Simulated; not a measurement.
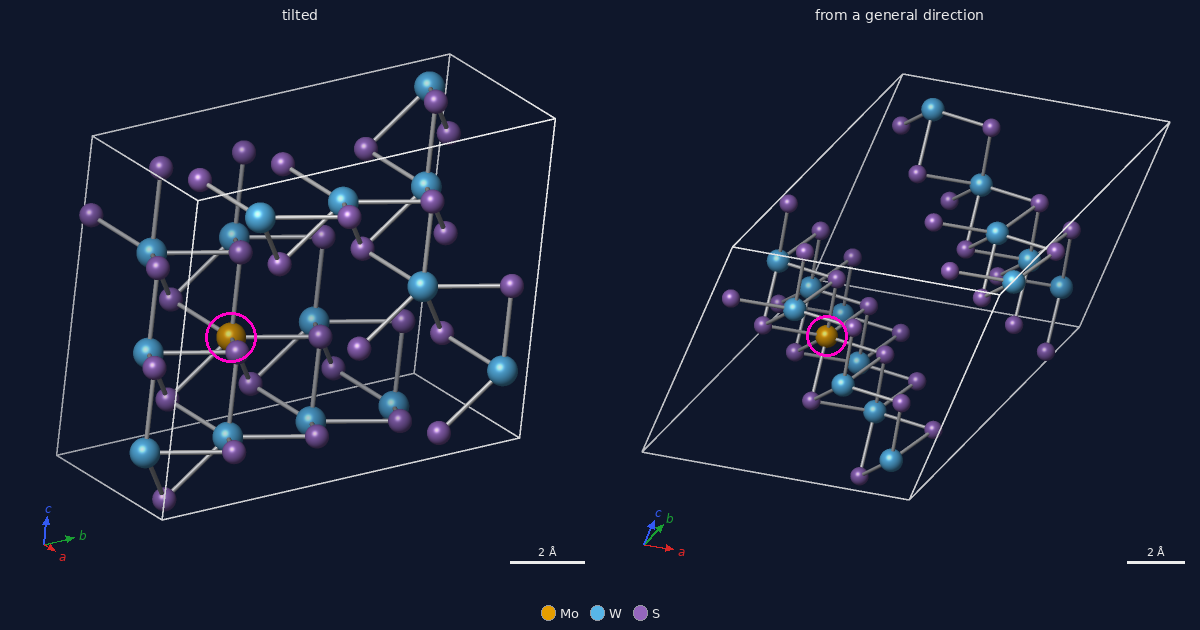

The crystal in a ball-and-stick representation, seen slightly off an axis and from a general direction. The wireframe shows the supercell. The host is WS2, in a cell of 39 sites, and the cell is neutral. A ring marks the defect's site.

What defect is present?

Molybdenum on a tungsten site (a substitutional impurity). It is bonded to six S in a trigonal prismatic arrangement at about 2.4 Å. Some metal-metal contacts may not be counted.

Run with an electronic-structure code, DFT PBE, scalar-relativistic, plane waves, PAW and these settings: a plane-wave cutoff of 420 eV, k-points on a 2×2×2 grid, Gaussian smearing of 0.01 eV, collinear spins.

Does the defect carry a magnetic moment?

No net moment in this solution.

The atoms were relaxed in the host's cell with DFT PBE, scalar-relativistic, plane waves, PAW.

The PBE relaxation behind this (39 atoms in its input) took 3.1 min of wall time on 4 threads of virtual AMD Turin (Zen 5), with a peak memory of 3.8 GiB. The machine was shared, and the program was a development build.
